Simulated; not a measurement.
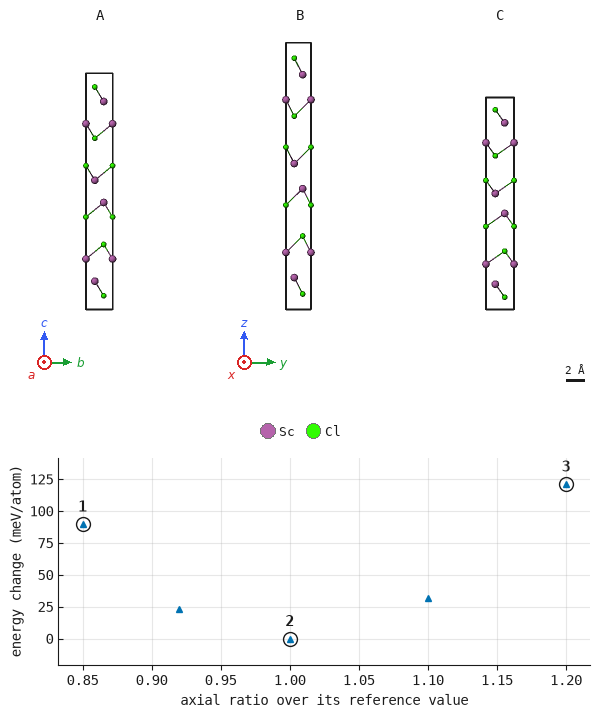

Energy scan for a crystal of ScCl (R-3m), in which the ratio of the cell's length along z to its lengths across, counted as 1 for the reference, is changed at fixed volume (a c/a path), with the atoms kept at their fractional coordinates. x, y and z are the Cartesian axes of the input. The frames are shuffled; the numbered points of the plot belong to them. A ball-and-stick model of the conventional cell (3 times the calculation's cell), seen along the a axis. Lengths and directions refer to the drawn axes.

Theory: DFT PBE+D3(BJ), scalar-relativistic, plane waves, PAW. Set-up: plane-wave cutoff 420 eV; k-point mesh 18 × 18 × 18; occupations gaussian; smearing width 0.15 eV; no spin polarisation. Energies (free energies at the smearing named) are counted from the cell as listed in its source, which wasn't relaxed.

Question: Which frame belongs to which numbered point?

Answer: Point 1 is frame C (the relative ratio 0.85, 89.8 meV/atom); 2 is frame A (the relative ratio 1.00, 0.0 meV/atom); 3 is frame B (the relative ratio 1.20, 121.2 meV/atom). The lowest computed point lies at the relative ratio 1.00 (0.0 meV/atom). The end points stand at 89.8 meV/atom (0.85) and 121.2 meV/atom (1.20). The unrelaxed reference is under a pressure of −1.0 GPa. The distortion keeps the space group R-3m. At the relative ratio 1.20 the cell of the drawing goes a 3.473 → 3.268 Å, b 3.473 → 3.268 Å, c 26.710 → 30.162 Å.

Run times: 5 of the runs behind this (PBE+D3(BJ) single point; inputs of 4 atoms) took 21 to 25 s of wall time each (median 22 s), on one thread (processor not recorded). Launch command: `dft run input.yaml --threads 1 --pin off --max-ram 1228MiB --backend cpu --events-out ev --progress --plain --runs-dir out`. The program was a development build.
